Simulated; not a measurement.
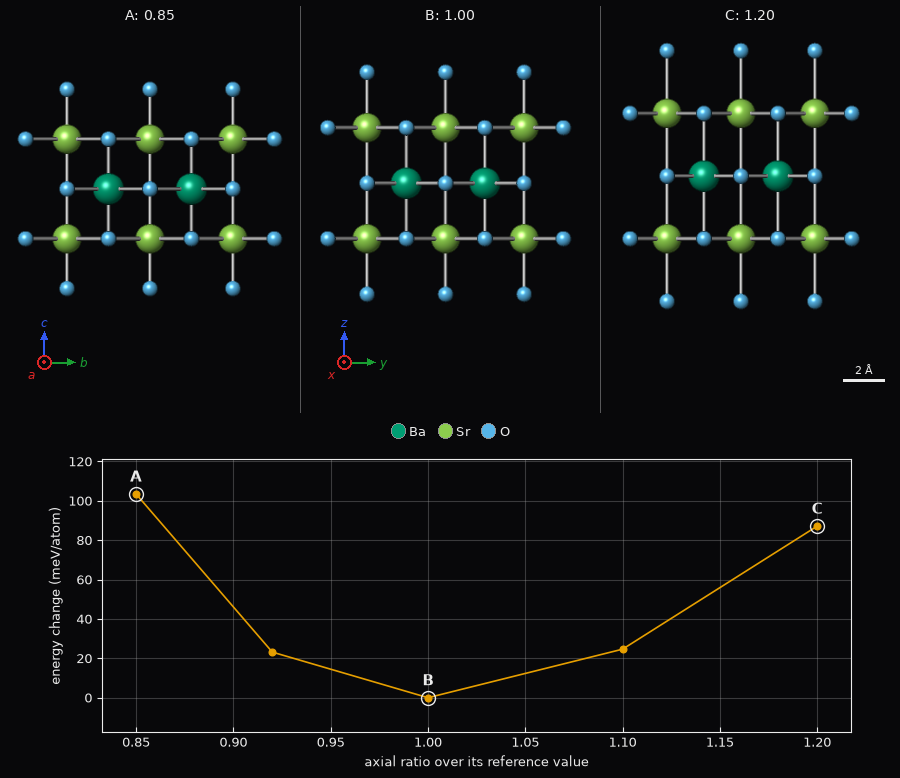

Crystalline BaSrO2 (P4/mmm): the ratio of the cell's length along z to its lengths across, counted as 1 for the reference, is changed at fixed volume (a c/a path), with the atoms kept at their fractional coordinates. x, y and z are the Cartesian axes of the input. The lettered frames are marked on the plot. The picture is a ball-and-stick view of the cell of the calculation, repeated 2 × 2 × 1 with one cell outlined, seen along the a axis.

Theory: DFT PBEsol, scalar-relativistic, plane waves, PAW. Settings: plane-wave cutoff 420 eV; k-point mesh 8 × 8 × 6; occupations gaussian; smearing width 0.05 eV; no spin polarisation. Energies (free energies at the smearing named) are counted from the cell as listed in its source, which wasn't relaxed.

What does the scan show?

The lowest computed point lies at the relative ratio 1.00 (0.0 meV/atom). The end points stand at 103.5 meV/atom (0.85) and 87.2 meV/atom (1.20). The unrelaxed reference is under a pressure of −4.3 GPa. The distortion keeps the space group P4/mmm. At the relative ratio 1.20 the cell of the drawing goes a 3.842 → 3.615 Å, b 3.842 → 3.615 Å, c 5.428 → 6.129 Å.

Timing: 5 of the runs behind this (PBEsol single point; inputs of 4 atoms) needed 6.6 to 7.8 s of wall time each (median 7.3 s), on one thread (processor not recorded). The program was a development build.
